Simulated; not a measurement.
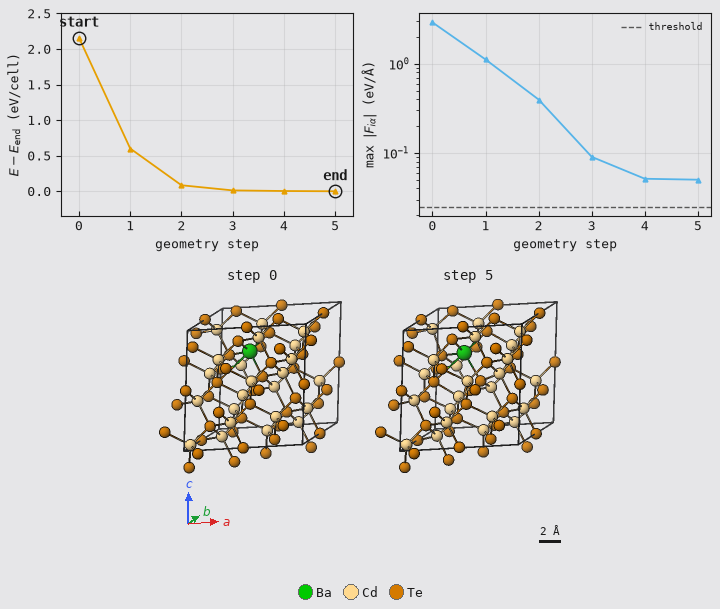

First and last geometry of a relaxation of a defect cell of composition BaCd23Te24, with the history of the run. Style: ball-and-stick. Shown: the cell of the calculation (origin shifted), slightly off an axis.

Case: Ba on a Cd site (b), charge +0, atoms relaxed at the host's cell.

These are results of an electronic-structure code, DFT PBE, scalar-relativistic, plane waves, PAW, not measurements. Set-up: plane-wave cutoff 420 eV; k-point mesh 2 × 2 × 2; occupations gaussian; smearing width 0.01 eV; mesh shifted by (0.5, 0.5, 0.5); no spin polarisation; atoms relaxed in a fixed cell; force threshold 0.025 eV/Å; at most 45 steps.

What do the curves and the structures tell?

Answer. The run was cut off at its time limit before it had confirmed the relaxation, so the last structure need not be the relaxed one. The largest moves, 0.50 Å, are those of Te atoms. Largest moves by element: Te 0.50 Å, Ba 0.23 Å, Cd 0.14 Å. The lattice vectors keep their values. Among the contacts that change: Ba–Te 2.871 → 3.317 Å, Ba–Te 2.866 → 3.295 Å, Ba–Te 4.794 → 4.449 Å, Cd–Te 2.866 → 2.823 Å. Among the angles between lasting bonds that change: Ba–Te–Cd 109.6° → 98.0°, Te–Cd–Te 109.3° → 99.4°, Te–Cd–Te 109.3° → 101.1°. The energy falls by 2.159 eV per cell of the calculation in 5 geometry steps. The largest force component goes from 2.9 to 0.05 eV/Å. The run took 25 min on 4 threads of Intel(R) Xeon(R) Processor @ 2.50GHz (Skylake/Cascade Lake), with other jobs on the host, peak memory 7.1 GiB.

| step | E − E(0), meV/atom | largest force component, eV/Å |
| --- | --- | --- |
| 0 | 0.00 | 2.9118 |
| 1 | -32.46 | 1.1175 |
| 2 | -43.22 | 0.3968 |
| 3 | -44.73 | 0.0904 |
| 4 | -44.91 | 0.0513 |
| 5 | -44.98 | 0.0501 |
